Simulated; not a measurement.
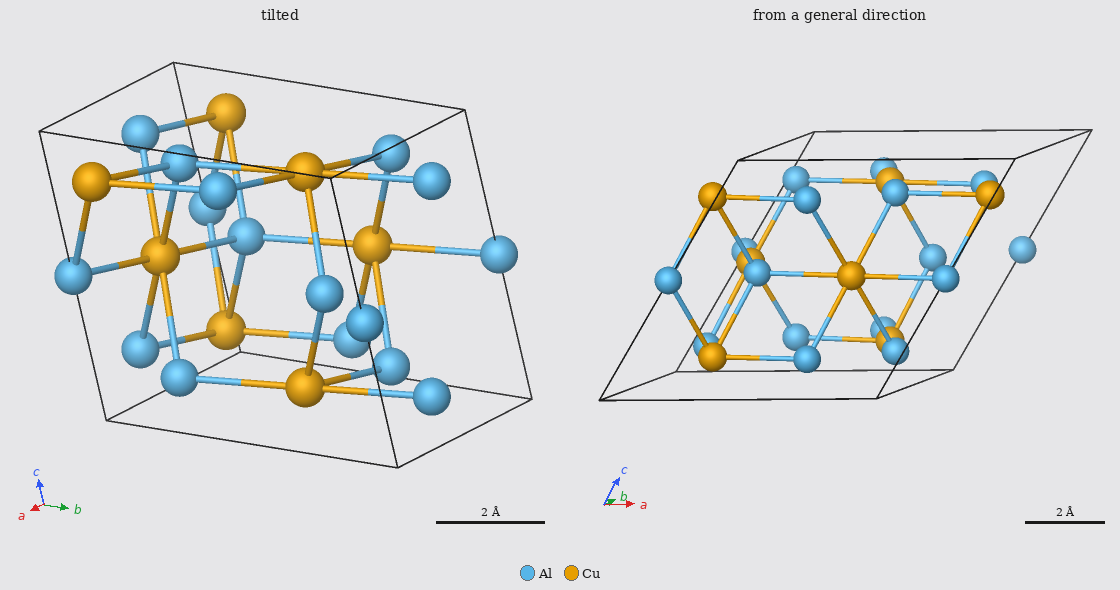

A ball-and-stick rendering, viewed slightly off an axis and from a general direction. Lines trace the edges of the supercell. The host is Al2Cu, in a cell of 18 sites, and the cell is neutral.

Question: Identify the point defect.

Answer: An aluminium vacancy. Around the empty site lie six Al and four Cu at about 2.5 to 2.9 Å.

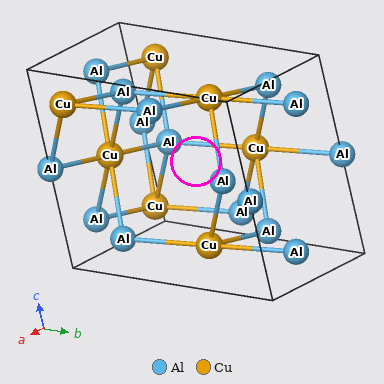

The same cell with a ring at the defect's site.

The atoms were relaxed in the host's cell with the program, DFT PBE, scalar-relativistic, plane waves, PAW.

Run time: the PBE relaxation behind this took 2.9 min on 4 threads of Intel Xeon at 2.5 GHz (Skylake/Cascade Lake). Shared machine; development build.
